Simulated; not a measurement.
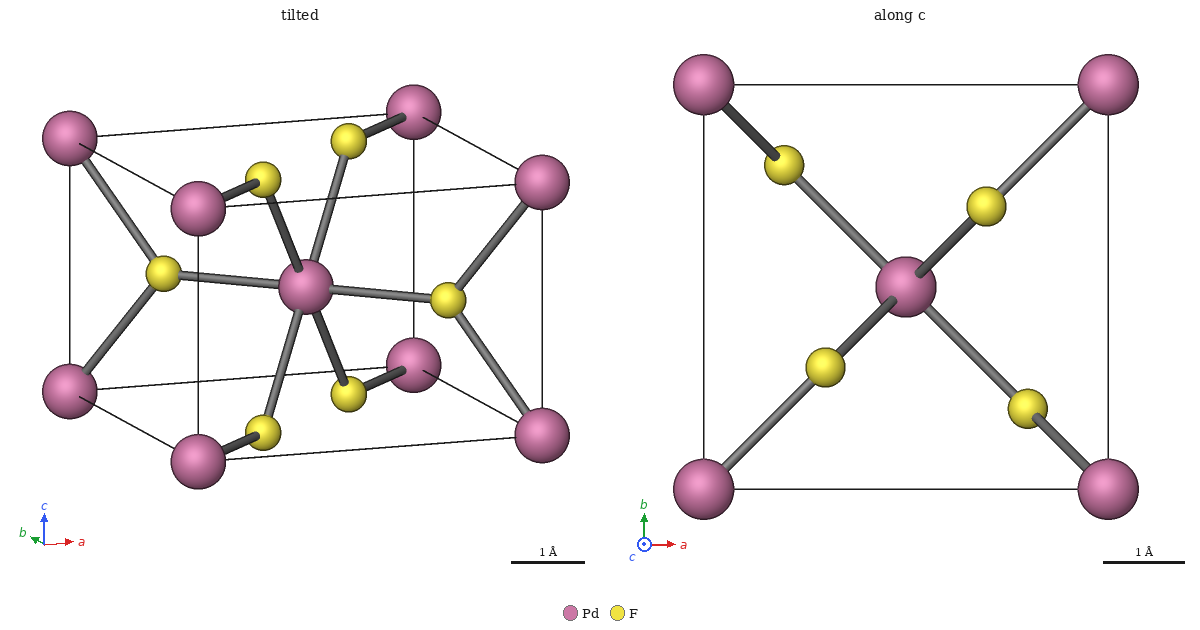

Ball-and-stick representation of a periodic structure, projected slightly off an axis and along the c axis. The wireframe shows the conventional unit cell.

Bond cut-offs: F–Pd up to 2.55 Å (cut-off distances).

### What composition does the cell have?

PdF2. The cell holds 2 Pd, 4 F, counting shared atoms by their share.

### What space-group symmetry does the structure have?

P4_2/mnm (No. 136), with Pd on 2a and F on 4f.

### Identify the structure type.

Rutile.

### To which atoms is each F bonded?

Three Pd at about 2.1 to 2.3 Å.

### What lies around Pd?

Six F in a distorted octahedral arrangement at about 2.1 to 2.3 Å.

### Does the bonding give isolated units, chains, sheets or a framework?

The bonds build a three-dimensional framework.

The cell started as a structure as deposited in the Crystallography Open Database. The cell was then strained or its atoms displaced on purpose. It was set up as input for a calculation with the program.

Time and hardware: the PBE fixed-volume relaxation behind this (6 atoms in its input) was stopped at its time limit after 4.2 min of wall time on one thread of Arm Neoverse V2. The host was shared, so the time is rough. The program was a development build.
